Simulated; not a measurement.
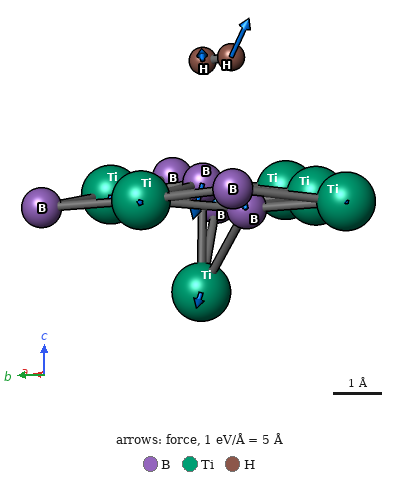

Starting geometry of a slab of composition Ti8B16H (cut from the P6/mmm phase) with the computed forces as blue arrows. The picture is a ball-and-stick view of the atoms within 5.0 Å of the atom that moves most (axes of the cell of the calculation, outlined in the plane, without the vacuum (origin shifted)), seen from a free direction.

Case: 1 H2 a cell, tilted, over a top B site. The slab is the (1 0 1) face of TiB2 with H2 on it. 24 atoms are held fixed.

Level of theory: DFT PBE+D3(BJ), scalar-relativistic, plane waves, PAW. (plane-wave cutoff 420 eV; k-point mesh 4 × 3 × 1; occupations gaussian; smearing width 0.1 eV; no spin polarisation; dipole correction; atoms relaxed in a fixed cell; force threshold 0.04 eV/Å; at most 100 steps)

> What follows when this structure is relaxed?

It isn't relaxed: the largest force vector, on an H atom, is 0.20 eV/Å. The final displacements have little in common with the starting forces (cosine between the two patterns −0.16). The energy falls by 0.474 eV per cell of the calculation in 28 accepted moves (33 points after the start). The largest force component left free by the constraints goes from 0.17 to 0.0077 eV/Å. The line search rejected the trial steps at points 8, 26, 30 of the run, counted from 0. 2 steps only repeated the SCF at the same geometry. The forces were under the threshold at step 7 (counted from 0), but the run went on from there. The atom that moves furthest is an H atom (2.59 Å at 70° to the normal (−c side)). By element the largest moves are H 2.59 Å, Ti 0.03 Å, B 0.02 Å. The lattice vectors keep their values. Near-neighbour distances that change, for instance: H–Ti 3.778 → 1.996 Å, H–Ti 3.601 → 1.992 Å, H–H 0.750 → 0.799 Å, Ti–Ti 3.194 → 3.213 Å. New near contacts form: H–Ti (3.60 → 1.99 Å), H–Ti (3.78 → 2.00 Å). The run took 23 min on 4 threads of Intel(R) Xeon(R) Platinum 8488C (Sapphire Rapids) (shared host), peak memory 5 GiB.

Limits of the set-up: the periodic images lie only 6.0 Å apart, so the values are limited by the cell's size.
